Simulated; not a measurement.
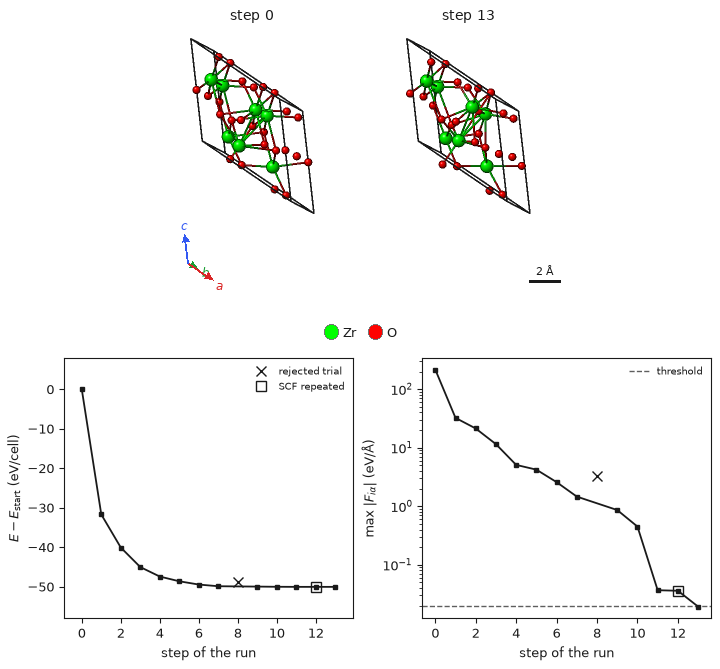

First and last geometry of a relaxation of a defect cell of composition Zr$_{7}$O$_{16}$ (started half-way along a vacancy jump, in the symmetry of that start), with the history of the run. The picture is a ball-and-stick view of the cell of the calculation (origin shifted), seen from a free direction.

These are results of DFT PBEsol, scalar-relativistic, plane waves, PAW, not measurements.

Input
```yaml
crystal:
  lattice:
    - [0.0, 7.1689604925, 0.0]
    - [7.1689604925, 0.0, 0.0]
    - [-3.5844802462, -3.5844802462, -5.1771128403]
  atoms:
    - { symbol: Zr, position: [-0.25, 1.0, 1.0] }
    - { symbol: Zr, position: [0.5, 0.5, 1.0] }
    - { symbol: Zr, position: [0.0, 0.5, 1.0] }
    - { symbol: Zr, position: [0.0, 0.0, 0.5] }
    - { symbol: Zr, position: [0.5, 0.0, 0.5] }
    - { symbol: Zr, position: [0.0, 0.5, 0.5] }
    - { symbol: Zr, position: [0.5, 0.5, 0.5] }
    - { symbol: O, position: [0.149258387, 0.899258387, 0.7985167741] }
    - { symbol: O, position: [0.649258387, 0.899258387, 0.7985167741] }
    - { symbol: O, position: [0.149258387, 0.399258387, 0.7985167741] }
    - { symbol: O, position: [0.649258387, 0.399258387, 0.7985167741] }
    - { symbol: O, position: [0.899258387, 0.649258387, 0.2985167741] }
    - { symbol: O, position: [0.399258387, 0.649258387, 0.2985167741] }
    - { symbol: O, position: [0.899258387, 0.149258387, 0.2985167741] }
    - { symbol: O, position: [0.399258387, 0.149258387, 0.2985167741] }
    - { symbol: O, position: [0.350741613, 0.100741613, 0.7014832259] }
    - { symbol: O, position: [0.850741613, 0.100741613, 0.7014832259] }
    - { symbol: O, position: [0.350741613, 0.600741613, 0.7014832259] }
    - { symbol: O, position: [0.850741613, 0.600741613, 0.7014832259] }
    - { symbol: O, position: [0.600741613, 0.850741613, 0.2014832259] }
    - { symbol: O, position: [0.100741613, 0.850741613, 0.2014832259] }
    - { symbol: O, position: [0.600741613, 0.350741613, 0.2014832259] }
    - { symbol: O, position: [0.100741613, 0.350741613, 0.2014832259] }
basis:
  ecutwfc: 420
kpoints:
  mp_grid: { grid: [4, 4, 4] }
hamiltonian:
  xc: pbesol
scf:
  occupations: { method: gaussian, width: 0.05 }
output:
  forces: true
  stress: true
  eigenvalues: true
  write_density: true
  write_potential: true
  elf: true
  volumetric_format: npy
relax:
  adjacent_minimum: "off"
  f_tol: 0.02
  max_steps: 60
  escape_saddle: false
```

Launched with:
```bash
dft run input.yaml --threads 4 --pin off --max-ram 9216MiB --backend cpu --events-out ev --progress --plain --runs-dir out
```

What do the curves and the structures tell?

Answer. It converged. After 11 accepted moves (13 points after the start) the energy has fallen by 50.027 eV per cell of the calculation. The largest force component goes from 220 to 0.019 eV/Å. The line search rejected the trial step at point 8 of the run, counted from 0. 1 step only repeated the SCF at the same geometry. The largest move is that of O14, 1.18 Å along [1 1 2]. Largest moves by element: O 1.18 Å, Zr 0.42 Å. The cell doesn't change. Among the contacts that change: O10–O14 2.589 → 1.450 Å, Zr1–O9 1.043 → 1.876 Å, Zr1–O14 1.545 → 2.311 Å, Zr1–O20 2.741 → 2.173 Å. Bond angles that change, for instance: Zr4–O14–Zr6 119.6° → 177.9°, Zr1–O14–Zr4 120.2° → 91.1°, Zr4–O12–Zr6 119.6° → 96.7°.

Limits of the set-up: the periodic images lie only 7.2 Å apart, so the values are limited by the cell's size.

The PBEsol relaxation behind this (23 atoms in its input) took 11 min of wall time on 4 threads of Arm Neoverse N1, with a peak memory of 1.2 GiB. The host was shared, so the time is rough. The program was a development build.
